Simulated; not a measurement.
Ti3C2: several calculations on one system

**1. Scan**

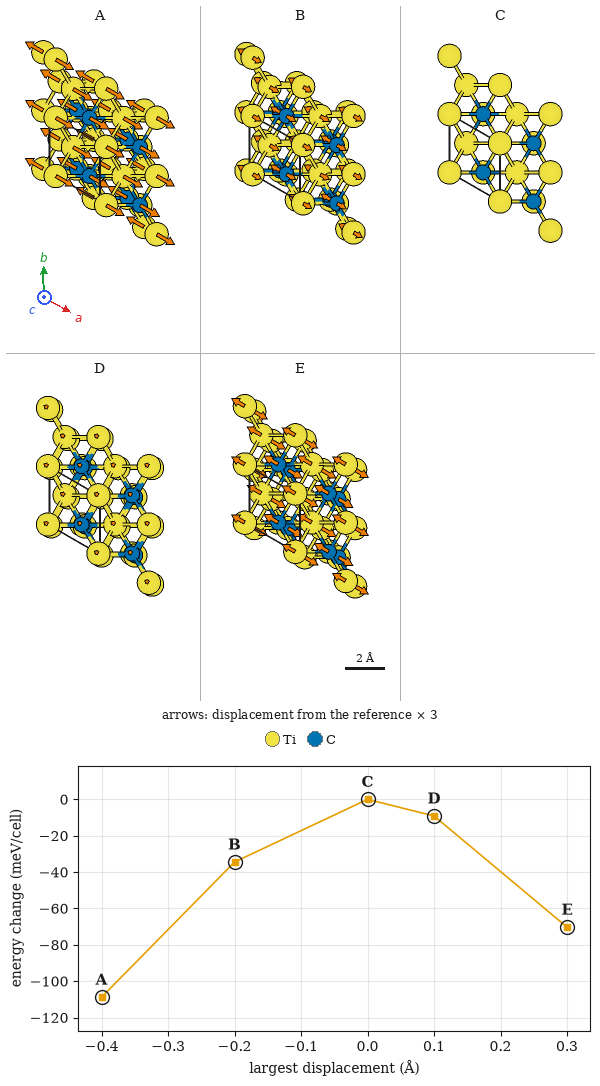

A scan of a crystal of Ti3C2 (P6_3/mmc): a normal mode at the zone centre (one arbitrary combination within a set of 2 degenerate modes) is frozen in with the cell fixed, the amplitude being the largest displacement of an atom. The lettered frames are marked on the plot. Style: ball-and-stick. Shown: the cell of the calculation, repeated 2 × 2 × 1 with one cell outlined, along the c axis. Orange arrows: displacements from the reference.

All numbers below come from DFT PBEsol, scalar-relativistic, plane waves, PAW. (plane-wave cutoff 420 eV; k-point mesh 18 × 18 × 4; occupations gaussian; smearing width 0.15 eV; no spin polarisation). Energies (free energies at the smearing named) are counted from the relaxed crystal.

What does the scan show?

The harmonic wavenumber of the mode is 40i cm⁻¹, so the reference is unstable against it. Of the computed points the lowest is at the amplitude −0.40 Å, −108.8 meV/cell. A local maximum lies at 0.00 Å (0.0 meV/cell). The energy is still falling at the end of the range, so the minimum along this coordinate lies there or beyond. The end points stand at −108.8 meV/cell (−0.40 Å) and −70.3 meV/cell (0.30 Å). The reference isn't the lowest point: the distortion gains at least 108.8 meV/cell.

**2. Scan**

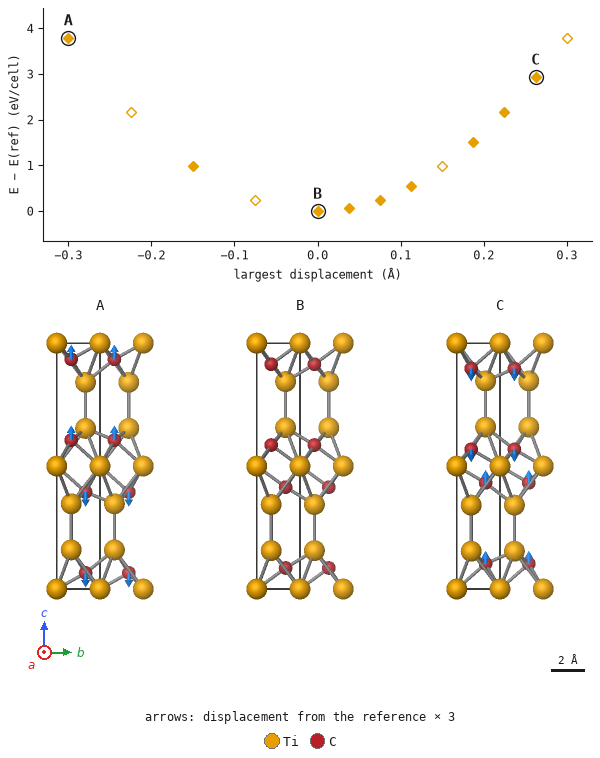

Energy scan for solid Ti$_{3}$C$_{2}$ (P6_3/mmc), in which a normal mode at the zone centre is frozen in with the cell fixed, the amplitude being the largest displacement of an atom. The lettered frames are marked on the plot. Hollow markers are points alike by symmetry, not computed again. Style: ball-and-stick. Shown: the cell of the calculation, repeated 2 × 2 × 1 with one cell outlined, along the a axis. Blue arrows: displacements from the reference.

Level of theory: DFT PBEsol, scalar-relativistic, plane waves, PAW. (plane-wave cutoff 420 eV; k-point mesh 18 × 18 × 4; occupations gaussian; smearing width 0.15 eV; no spin polarisation). Energies (free energies at the smearing named) are counted from the relaxed crystal.

What does the scan show?

Answer. The harmonic wavenumber of the mode is 677 cm⁻¹, a stable vibration. Of the computed points the lowest is at the amplitude 0.00 Å, 0.00 eV/cell. At the ends of the scan the energy is 3.79 eV/cell (−0.30 Å) and 3.79 eV/cell (0.30 Å). The well is symmetric. At the highest point the shortest interatomic distance is 1.90 Å, against 2.05 Å in the reference. The distortion takes the space group from P6_3/mmc to P-3m1.

The computed points:

```
largest displacement (Å)  E − E(ref) (eV/cell)
                 −0.3000                  3.79
                 −0.2250                  2.17
                 −0.1500                  0.98
                 −0.0750                  0.25
                  0.0000                  0.00
                  0.0375                  0.06
                  0.0750                  0.25
                  0.1125                  0.55
                  0.1500                  0.98
                  0.1875                  1.52
                  0.2250                  2.17
                  0.2625                  2.93
                  0.3000                  3.79
```

Points that are alike by symmetry were computed once.

**3. Vibrations**

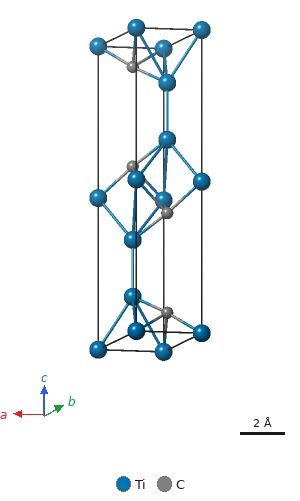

Normal modes of a crystal of Ti3C2, space group P6₃/mmc (No. 194), at the zone centre. The picture is a ball-and-stick view of the cell of the calculation, seen from a free direction.

All numbers below come from an electronic-structure code, DFT PBEsol, scalar-relativistic, plane waves, PAW. Settings: plane-wave cutoff 420 eV; k-point mesh 18 × 18 × 4; occupations gaussian; smearing width 0.15 eV; no spin polarisation.

### Give the spectrum at this point.

The calculation's cell holds 10 atoms, so there are 27 optical modes, in 18 levels. The optical modes span 3E₂u + 3B₂u + 2E₁g + 2E₂g + 2B₁g + 2A₁g + 2E₁u + 2A₂u. One level is unstable (imaginary frequency).

```tsv
level	symmetry	frequency (cm⁻¹)	activity
1	E₂u	40i	silent
2	B₂u	132	silent
3	E₁g	153	Raman-active
4	E₂g	164	Raman-active
5	B₁g	239	silent
6	A₁g	279	Raman-active
7	E₂u	282	silent
8	E₁u	286	infrared-active
9	A₂u	384	infrared-active
10	B₂u	395	silent
11	B₂u	577	silent
12	A₂u	578	infrared-active
13	E₂g	644	Raman-active
14	E₁g	647	Raman-active
15	E₁u	650	infrared-active
16	E₂u	652	silent
17	A₁g	670	Raman-active
18	B₁g	677	silent
```

In this calculation the crystal has no gap, so free carriers would screen its infrared response.

The displacement patterns (one member of each degenerate set), 6 of the levels:

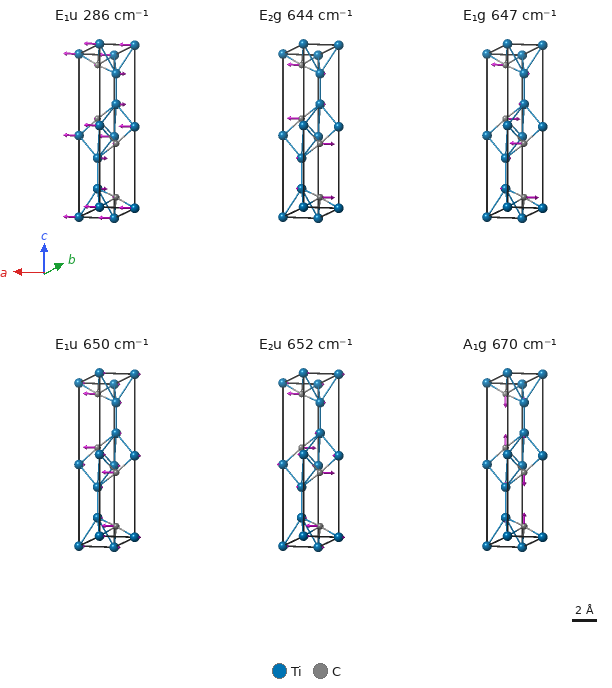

Wall times, where recorded: PBEsol single point (13 runs, 10 atoms), 22 to 99 s each; PBEsol phonon run, 8.5 min. They ran on 2 threads of Arm Neoverse V2. Launch command: `dft run input.yaml --threads 2 --pin off --max-ram 5120MiB --backend cpu --events-out ev --progress --plain --runs-dir out`. This isn't a like-for-like benchmark. The hosts were shared, so the times are rough. The program was a development build.
